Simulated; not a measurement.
## Phonon calculation, with input and output: Al3GaN4

- system: Al3GaN4 (P-43m, 8 atoms in the cell)
- method: DFT LDA, scalar-relativistic, plane waves, PAW, no spin polarisation

The structure derives from a Materials Project entry. It belongs to a series of runs on one base structure; here: phonons at rest.

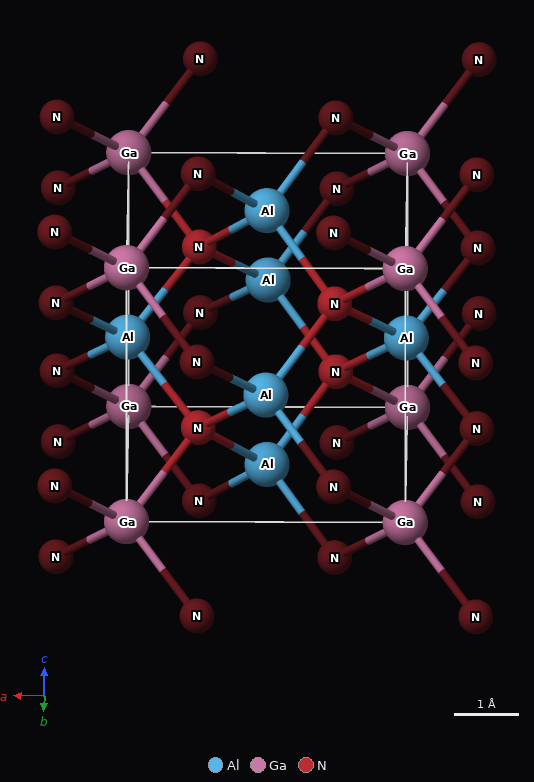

Figure 1. The structure (ball-and-stick view of the cell of the calculation, seen at an oblique angle; neighbours outside the cell are drawn fainter). An atom can appear more than once, as a periodic image. Near neighbours in the periodic cell (some may lie outside the picture): Al has 4 N at 1.88 Å; Ga has 4 N at 1.93 Å; N has 3 Al at 1.88 Å and 1 Ga at 1.93 Å.

## Key numbers

| quantity | value |
| --- | --- |
| outcome | converged |
| space group (tolerance 0.01 Å) | P-43m (215) |
| electrons treated | 42 |
| free energy | −6751.5170 eV |
| Fermi energy | 7.601 eV |
| gap on the k-point mesh | 3.38 eV |
| ε∞ (xx, yy, zz) | 4.80, 4.80, 4.80 |
| Born charges (mean of the diagonal) | all 3 Al atoms (2.57 e); all 4 N atoms (−2.55 e); Ga4 (2.50 e) |
| hardware | 2 threads of Oxide Virtual Turin-like (Zen 5), 32 GiB of memory available, shared host |
| wall time | 1.7 min (CPU time 3.2 min) |
| peak memory | 1.4 GiB |

## Input file
```yaml
crystal:
  lattice:
    - [4.3702240526, 0.0, 0.0]
    - [0.0, 4.3702240526, 0.0]
    - [0.0, 0.0, 4.3702240526]
  atoms:
    - { symbol: Al, position: [0.5, 0.5, 0.0] }
    - { symbol: Al, position: [0.5, 0.0, 0.5] }
    - { symbol: Al, position: [0.0, 0.5, 0.5] }
    - { symbol: Ga, position: [0.0, 0.0, 0.0] }
    - { symbol: "N", position: [0.7448945398, 0.7448945398, 0.2551054602] }
    - { symbol: "N", position: [0.7448945398, 0.2551054602, 0.7448945398] }
    - { symbol: "N", position: [0.2551054602, 0.7448945398, 0.7448945398] }
    - { symbol: "N", position: [0.2551054602, 0.2551054602, 0.2551054602] }
basis:
  ecutwfc: 420
kpoints:
  mp_grid: { grid: [6, 6, 6] }
hamiltonian:
  xc: lda
scf:
  occupations: { method: fixed }
output:
  eigenvalues: true
phonons:
  method: dfpt
  dielectric: true
  rigid_motions: translations
  eigenvectors: true
```

Run as:
```bash
dft run input.yaml --threads 2 --pin off --max-ram 6144MiB --backend cpu --events-out ev --progress --plain --runs-dir out
```

## The program's output
```
Engine: dft, x86_64-unknown-linux-gnu
Pseudopotentials: kind: paw
Pseudopotential: Al, paw, valence charge 3, recommended cutoff 420 eV (normal), Al.paw
Pseudopotential: Ga, paw, valence charge 13, recommended cutoff 420 eV (normal), Ga.paw
Pseudopotential: N, paw, valence charge 5, recommended cutoff 420 eV (normal), N.paw
Functional definition: SPW92
  exchange = slater_x
  correlation = pw_c
Crystal: 8 atoms, lattice volume = 83.466 Å³
Basis set: ecut = 420 eV, 1647 PW (Γ), exchange–correlation on 60×60×60 points (8 copies of the dense FFT grid, shifted against one another)
Bands: 29, of which v1, the nominal top of the filled ones, is band 21 counted from 1 (20 counted from 0)
Symmetry: 24 space group operations
k-points: 112 of 216 (irreducible under 1 space group operation, time reversal used)
Non-local potential: Al, projectors of the file, l = 0: 2, l = 1: 2, l = 2: 1
Non-local potential: Ga, projectors of the file, l = 0: 2, l = 1: 2, l = 2: 3, l = 3: 1
Non-local potential: N, projectors of the file, l = 0: 2, l = 1: 2, l = 2: 1
PAW form: soft (Blöchl's): semilocal exchange-correlation on the pseudo side does not see the compensation charge
PAW frozen core: Al, regenerated for the run's functional, and the local potential with it (the file was generated under x = pbe(κ = 0.804, μ = 0.2195149727645171), c = pbe(β = 0.06672455060314922))
PAW frozen core: Ga, regenerated for the run's functional, and the local potential with it (the file was generated under x = pbe(κ = 0.804, μ = 0.2195149727645171), c = pbe(β = 0.06672455060314922))
PAW frozen core: N, regenerated for the run's functional, and the local potential with it (the file was generated under x = pbe(κ = 0.804, μ = 0.2195149727645171), c = pbe(β = 0.06672455060314922))
PAW one-centre angular grid: Al, 110 points (default); XC on 64 Gauss nodes
PAW one-centre angular grid: Ga, 590 points (default); XC on 64 Gauss nodes
PAW one-centre angular grid: N, 110 points (default); XC on 64 Gauss nodes
Initial density: superposition of atomic densities (neutral atoms: chi_scale 0, normalization atom), corrected by the library's trained network
Initial wavefunctions: pseudopotential atomic-orbital guess
Functional: x = slater, c = lda
SCF iter   1: F=—  HF=-6751.545085 eV  |F-HF|=—  |Δ(HF+E_count)|=         —  Δρ=1.02e-2  dr2=9.07e-2  ethr=1.77e-3  ⟨swp⟩=4.3  Hψ=12880  notcnv=0  defer=499
preconditioner: auto → Resta (q_TF=auto, 2.433 Å⁻¹)  ε∞=4.2  [insulator: Δε(μ)=3.241 eV  Ē_g=14.802 eV  n_scr=18 (ndim 8)  ℏωp=26.3 eV  f_vac=0.000  ε∞_Penn≈4.2]
SCF iter   2: F=—  HF=-6751.518873 eV  |F-HF|=—  |Δ(HF+E_count)|=   2.62e-2  Δρ=3.28e-3  dr2=4.65e-3  ethr=2.16e-4  ⟨swp⟩=2.8  Hψ=6206  notcnv=0  defer=635
SCF iter   3: F=—  HF=-6751.517391 eV  |F-HF|=—  |Δ(HF+E_count)|=   1.48e-3  Δρ=1.43e-3  dr2=9.26e-4  ethr=1.11e-5  ⟨swp⟩=2.0  Hψ=3301  notcnv=0  defer=653
SCF iter   4: F=—  HF=-6751.517039 eV  |F-HF|=—  |Δ(HF+E_count)|=   3.52e-4  Δρ=1.15e-4  dr2=5.41e-6  ethr=2.20e-6  ⟨swp⟩=2.6  Hψ=4610  notcnv=0  defer=589
SCF iter   5: F=—  HF=-6751.517040 eV  |F-HF|=—  |Δ(HF+E_count)|=   1.22e-6  Δρ=4.40e-5  dr2=8.44e-7  ethr=1.29e-8  ⟨swp⟩=2.5  Hψ=4883  notcnv=0  defer=430
SCF iter   6: F=—  HF=-6751.517038 eV  |F-HF|=—  |Δ(HF+E_count)|=   1.96e-6  Δρ=1.05e-5  dr2=5.38e-8  ethr=2.01e-9  ⟨swp⟩=2.0  Hψ=5171  notcnv=0  defer=418
SCF iter   7: F=—  HF=-6751.517038 eV  |F-HF|=—  |Δ(HF+E_count)|=   8.80e-9  Δρ=2.37e-6  dr2=2.72e-9  ethr=1.28e-10  ⟨swp⟩=3.0  Hψ=5153  notcnv=0  defer=418
SCF iter   8: F=-6751.517038 eV  HF=-6751.517038 eV  |F-HF|=1.55e-11  |Δ(HF+E_count)|=  2.81e-10  Δρ=2.58e-7  dr2=3.70e-11  ethr=1.00e-12  ⟨swp⟩=11.6  Hψ=21131  notcnv=0
SCF 1 converged in 8 iterations: F = -6751.517038 eV  dr2 = 3.70e-11
  greatest PAW one-centre occupation: 0.996 electrons in one spin orbital (limit 2), on the Ga atom at site 3 (counted from 0), in its partial waves of l = 2
DFPT response loops at Γ: preconditioner auto → none (the input reference at scf.mixing.eps_inf says where Resta's filter doesn't serve); β = 0.50; Broyden in place of MSR1
── the response to a field inside a basis, on 6×6×6 k-points: an SCF that follows is theirs, and a resumed run solves both again ──
Bands: 22, of which v1, the nominal top of the filled ones, is band 21 counted from 1 (20 counted from 0)
k-points: 10 of 216 (time reversal used)
Initial density: handed on by an earlier stage of this run
Initial wavefunctions: pseudopotential atomic-orbital guess (no wavefunctions were taken with the density)
Eigensolver: Dense (10 Hₖ)
SCF iter   1: F=—  HF=-6751.500230 eV  |F-HF|=—  |Δ(HF+E_count)|=         —  Δρ=3.99e-4  dr2=2.86e-5  ethr=1.00e-1
preconditioner: auto → Resta (q_TF=auto, 2.433 Å⁻¹)  ε∞=5.2  [insulator: Δε(μ)=3.777 eV  Ē_g=12.813 eV  n_scr=18 (ndim 8)  ℏωp=26.3 eV  f_vac=0.000  ε∞_Penn≈5.2]
SCF iter   2: F=—  HF=-6751.500225 eV  |F-HF|=—  |Δ(HF+E_count)|=   4.36e-6  Δρ=2.03e-4  dr2=9.26e-6  ethr=6.80e-8
SCF iter   3: F=—  HF=-6751.500224 eV  |F-HF|=—  |Δ(HF+E_count)|=   1.05e-6  Δρ=4.17e-5  dr2=4.47e-7  ethr=2.20e-8
SCF iter   4: F=-6751.500224 eV  HF=-6751.500224 eV  |F-HF|=5.32e-8  |Δ(HF+E_count)|=   5.10e-7  Δρ=7.63e-6  dr2=3.49e-8  ethr=1.06e-9
SCF 1 converged in 4 iterations: F = -6751.500224 eV  dr2 = 3.49e-8
DFPT response loops at Γ: mixed as the last ones told, above
SCF converged after 8 iterations
Free energy (F): -6751.517038 eV
Harris-Foulkes:  -6751.517038 eV  (|F-HF|=1.55e-11)
Internal energy: -6751.517038 eV  (E = F + TS)
E sigma→0 (E₀):  -6751.517038 eV
Fermi energy:    7.601426 eV
--- Per-component energies (eV) ---
  E_band       = 23.914248
  E_kinetic    = 726.639337
  E_local      = -3055.896650  (includes V_loc(G=0)·N_el)
  E_nonlocal   = 650.763140
  E_hartree    = 1337.794774
  E_xc         = -430.510163
  E_vxc        = -458.067145  (∫ρ·V_xc dr)
  E_paw        = -3721.353138  (= ΣΔE_a)
  E_vpaw       = -515.114085  (= ΣTr[D̂ρ^β])
  E_aug_tail   = 0.000145  (compensation charges beyond the density's cutoff)
  E_ewald      = -2261.170289
  E_core_change = 2.215806  (= ΣΔE_core)
  E_smearing   = -0.000000  (= −TS)
  E_closure    = -0.000000  (closes the sum)
  Σ components = -6751.517038   (vs F -6751.517038, Δ=0.00e0)
--- Band table (eV; the first three rows and the last of 112) ---
  k-point 0: bands = ["-7.5838", "-5.8916", "-5.8916", "-5.8916", "-5.1891", "-5.1891", "-4.0088", "-4.0088", "-4.0088", "1.7003", "2.6546", "2.6546", "5.5501", "5.5501", "5.5501", "5.5896", "5.5896", "5.5896", "7.6014", "7.6014", "7.6014", "10.9822", "10.9822", "10.9822", "11.3164", "14.6036", "16.2409", "16.2409", "19.5589"]
  k-point 1: bands = ["-7.4515", "-5.9340", "-5.8995", "-5.8995", "-5.1876", "-5.1839", "-4.2626", "-3.9798", "-3.9798", "1.9360", "2.7886", "2.9036", "5.2107", "5.2807", "5.2807", "5.3248", "5.6862", "5.6862", "7.0134", "7.4522", "7.4522", "11.3233", "11.5862", "11.5862", "11.9900", "15.0112", "16.5273", "16.6956", "19.0850"]
  k-point 2: bands = ["-7.0824", "-6.1170", "-5.9150", "-5.9150", "-5.1845", "-5.1688", "-4.7454", "-3.9212", "-3.9212", "2.4714", "3.1630", "3.5835", "4.4657", "4.7080", "4.8085", "4.8085", "5.8872", "6.0029", "6.0029", "7.0479", "7.0479", "12.3190", "12.9065", "12.9065", "13.0759", "15.8065", "17.2817", "17.8059", "18.2462"]
  k-point 111: bands = ["-6.2133", "-6.2133", "-6.2133", "-5.5338", "-5.1483", "-5.1483", "-4.3175", "-4.3175", "-4.3175", "0.8340", "1.4954", "1.4954", "1.4954", "6.8633", "6.8633", "6.8633", "7.0043", "7.0043", "7.2114", "7.2114", "7.2114", "13.2489", "14.7177", "14.7177", "14.7177", "17.0913", "17.3432", "17.3432", "17.3432"]
--- Phonons (Γ-DFPT): 4 representative perturbations + reference, on 112 of 216 k-points (Σ response iterations 12) ---
  k mesh reduced under 1 symmetry operation, with k and −k counted as one. Each operation leaves every solved perturbation unchanged. A smaller set is not considered because the run solves the response to a homogeneous field
  ASR residual: 1.006e-4 → 0.000e0 eV/Å²; symmetrization residual: 5.494e-6 eV/Å²
  ASR residual per site (eV/Å²): 3.27e-5 3.27e-5 3.27e-5 1.01e-4 8.62e-5 8.62e-5 8.62e-5 8.62e-5
  Γ frequencies (cm⁻¹): 0.00 0.00 0.00 248.40 248.40 248.40 334.70 334.70 334.70 528.38 528.38 528.38 622.88 622.88 622.88 671.34 671.34 671.34 673.57 673.57 673.57 701.91 716.78 716.78
  ε∞ (high-frequency dielectric tensor):
        4.803107    -0.000000     0.000000
       -0.000000     4.803107    -0.000000
        0.000000    -0.000000     4.803107
  ε⁰ (static dielectric tensor: ions relaxed, cell fixed):
        8.715550     0.000000    -0.000000
        0.000000     8.715550     0.000000
       -0.000000     0.000000     8.715550
  ε⁰ − ε∞ (ionic part):
        3.912443     0.000000    -0.000000
        0.000000     3.912443     0.000000
       -0.000000     0.000000     3.912443
  softest optical mode at Γ: 248.40 cm⁻¹; the repairs (sum rule, projections) moved no ω² at Γ by more than (2.07 cm⁻¹)²
  Born effective charges Z* (e; rows j = field, columns β = displacement):
    site 0:
         2.64205   -0.00000    0.00000
        -0.00000    2.64205   -0.00000
         0.00000   -0.00000    2.42493
    site 1:
         2.64205   -0.00000    0.00000
        -0.00000    2.42493   -0.00000
         0.00000   -0.00000    2.64205
    site 2:
         2.42493   -0.00000    0.00000
        -0.00000    2.64205   -0.00000
         0.00000   -0.00000    2.64205
    site 3:
         2.49813   -0.00000    0.00000
        -0.00000    2.49813   -0.00000
         0.00000   -0.00000    2.49813
    site 4:
        -2.55179   -0.06213    0.06213
        -0.06213   -2.55179    0.06213
         0.06213    0.06213   -2.55179
    site 5:
        -2.55179    0.06213   -0.06213
         0.06213   -2.55179    0.06213
        -0.06213    0.06213   -2.55179
    site 6:
        -2.55179    0.06213    0.06213
         0.06213   -2.55179   -0.06213
         0.06213   -0.06213   -2.55179
    site 7:
        -2.55179   -0.06213   -0.06213
        -0.06213   -2.55179   -0.06213
        -0.06213   -0.06213   -2.55179
  Z* charge neutrality: 1.500e-3 e pre-enforcement
  solved inside a basis spanned on kpoints, on 6×6×6 k-points, its susceptibility summed on 10×10×10: ε∞ is read to err by 1.5e-2, Z* by 1.4e-2 e (field_mesh: kpoints solves on kpoints); Z* is corrected for what the basis lacks
  optical modes at Γ without the LO–TO term, one row a degenerate level:
      ω (cm⁻¹)  modes    IR ((D/Å)²/amu)
        248.40      3             0.5318
        334.70      3             0.0000
        528.38      3             8.2639
        622.88      3            82.0858
        671.34      3             0.0000
        673.57      3            95.0648
        701.91      1             0.0000
        716.78      2             0.0000
  optical modes at Γ + LO–TO along q̂ = [1.0000, 0.0000, 0.0000]:
      ω (cm⁻¹)  modes    IR ((D/Å)²/amu)
        248.40      2             0.3545
        249.38      1             0.0468
        334.70      3             0.0000
        528.38      2             5.5093
        532.47      1             0.2353
        622.88      2            54.7239
        644.56      1             0.6085
        671.34      3             0.0000
        673.57      2            63.3765
        701.91      1             0.0000
        716.78      2             0.0000
        866.69      1            61.0915
  optical modes at Γ + LO–TO along q̂ = [0.0000, 1.0000, 0.0000]:
      ω (cm⁻¹)  modes    IR ((D/Å)²/amu)
        248.40      2             0.3545
        249.38      1             0.0468
        334.70      3             0.0000
        528.38      2             5.5093
        532.47      1             0.2353
        622.88      2            54.7239
        644.56      1             0.6085
        671.34      3             0.0000
        673.57      2            63.3765
        701.91      1             0.0000
        716.78      2             0.0000
        866.69      1            61.0915
  optical modes at Γ + LO–TO along q̂ = [0.0000, 0.0000, 1.0000]:
      ω (cm⁻¹)  modes    IR ((D/Å)²/amu)
        248.40      2             0.3545
        249.38      1             0.0468
        334.70      3             0.0000
        528.38      2             5.5093
        532.47      1             0.2353
        622.88      2            54.7239
        644.56      1             0.6085
        671.34      3             0.0000
        673.57      2            63.3765
        701.91      1             0.0000
        716.78      2             0.0000
        866.69      1            61.0915
```

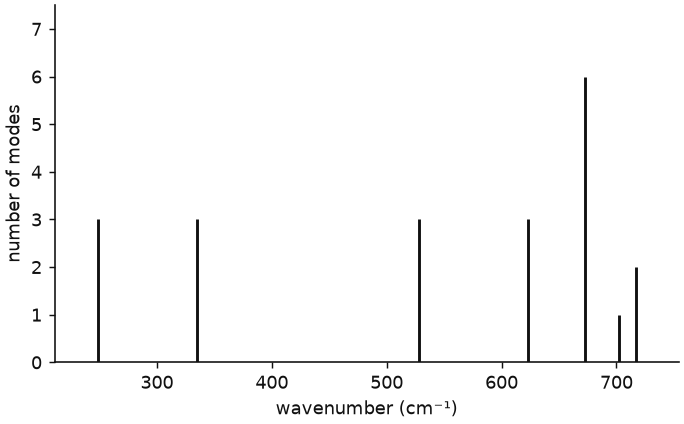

Figure 2. Optical phonons at the zone centre (no LO–TO term); neighbouring modes closer than 3 cm⁻¹ are counted in one stick. 21 modes from 248 to 717 cm⁻¹, none imaginary.

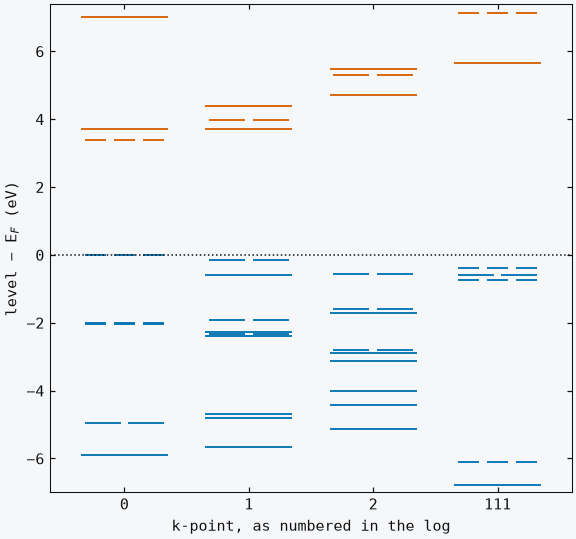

Figure 3. Kohn–Sham levels near the Fermi level (dotted) at the few k-points that the log prints; levels within 0.02 eV of each other stand side by side. Among these points the highest filled and lowest empty levels are 3.38 eV apart, which is the gap on the mesh.
